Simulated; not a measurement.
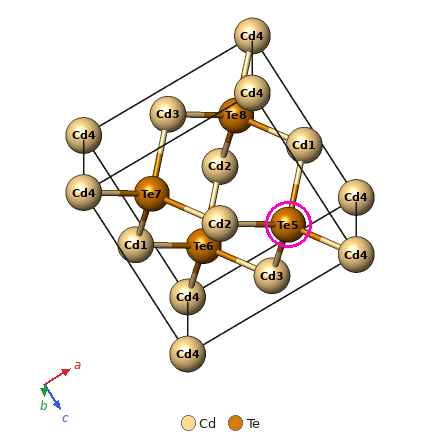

Two computed energy maps of cells of CdTe. The picture above is the structure of the first map.

Map 1

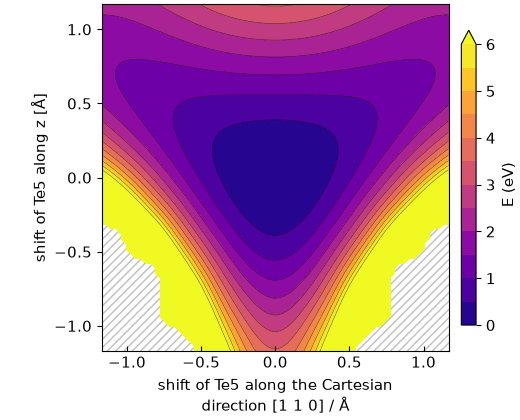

CdTe (F-43m, No. 216; 8 atoms in the cell). One atom moved over a plane, all else fixed (x, y and z along the cube axes). First axis: shift of Te5 along the Cartesian direction [1 1 0]. Second axis: shift of Te5 along z. Nothing is relaxed (all other atoms fixed). The scan uses an 11 × 11 grid; 53 points were computed and 52 follow by symmetry. At 16 points there is no value (left out of the scan, as a rule where atoms come close). Points are written as (first, second). All energies are given in eV per cell relative to the lowest grid point. Theory: DFT LDA, scalar-relativistic, plane waves, PAW. Settings: cutoff 420 eV, k-mesh 4×4×4, gaussian smearing 0.05 eV, no spin polarisation.

The picture shows filled contours, one colour for all values above the top of the scale, hatched blanks where no value was computed. Between grid points the surface is interpolated.

Map 2

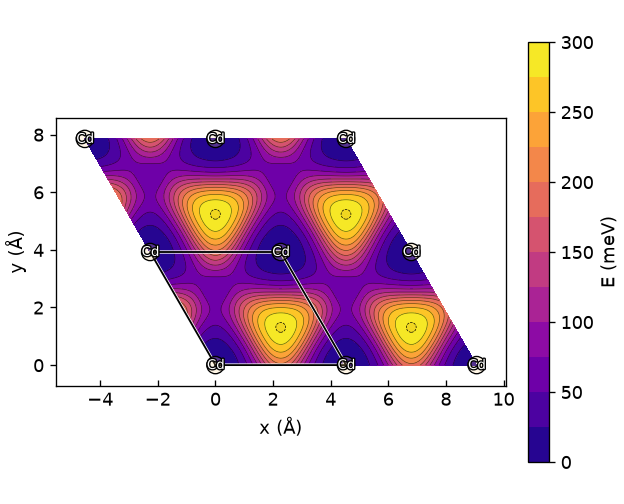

Zn on a CdTe(111) slab cut from the F-43m phase, its upper half relaxed before the scan (4 atoms of substrate and one adsorbate in a 1 × 1 cell). Zn is moved over the surface cell; relaxed at each place: the height of the adsorbate's atoms; substrate rigid; the origin of the map has the adsorbate above Cd4. Places are given modulo a cell vector. The map is drawn in real space over the plane of the surface. The grid has 9 × 9 points; 19 points were computed and 62 follow by symmetry. Energies are in meV, from the lowest grid point. With one adsorbate in each 1 × 1 cell, its nearest image is 4.5 Å away, so neighbouring adsorbates interact. Computed with DFT LDA, scalar-relativistic, plane waves, PAW. Settings: cutoff 420 eV, k-mesh 6×6×1, gaussian smearing 0.05 eV, no spin polarisation.

In the figure: filled contours, labelled circles for the atoms of the top layer and small ones for the second layer, the outline of one cell of the 2 × 2 shown. Between grid points the surface is interpolated.

Summarise the maps one by one.

Map 1: The lowest grid point is at (0.000 Å, 0.000 Å). No other kind of well shows on this grid. The highest grid point, (−0.702 Å, −0.936 Å), lies 16.5 eV above the lowest. Near the minimum the well is nearly round, with a curvature of about 6.7 eV/Å².
Map 2: The lowest grid point is at the top site over a surface Cd atom, (0/9, 0/9) of the cell vectors. There is a further well near a threefold hollow, (3/9, 6/9) of the cell vectors (51 meV above the lowest at that grid point). The highest grid point, a threefold hollow over a second-layer Te atom, (6/9, 3/9) of the cell vectors, lies 298 meV above the lowest. On the interpolated surface the easiest way out of the lowest well to the well at a threefold hollow, (3/9, 6/9) of the cell vectors passes a barrier of about 70 meV. At the lowest point the adsorbate has 1 Cd at 2.68 Å as nearest neighbours, at the highest 1 Te at 3.55 Å. Its relaxed height above the top atom is 2.68 Å at the lowest and 3.06 Å at the highest point.

PAW datasets: the set soft_1.

Timing: of two timed runs behind this (inputs of 5 to 8 atoms), the shorter took 6.7 min of wall time and the longer 27 min, on 1 to 4 threads of Arm Neoverse V2 or Intel Xeon Platinum 8488C (Sapphire Rapids). Launch command of the longer: `dft run input.yaml --threads 1 --pin off --max-ram 3072MiB --backend cpu --events-out ev --progress --plain --runs-dir out`. The hosts were shared, so the times are rough. The program was a development build.
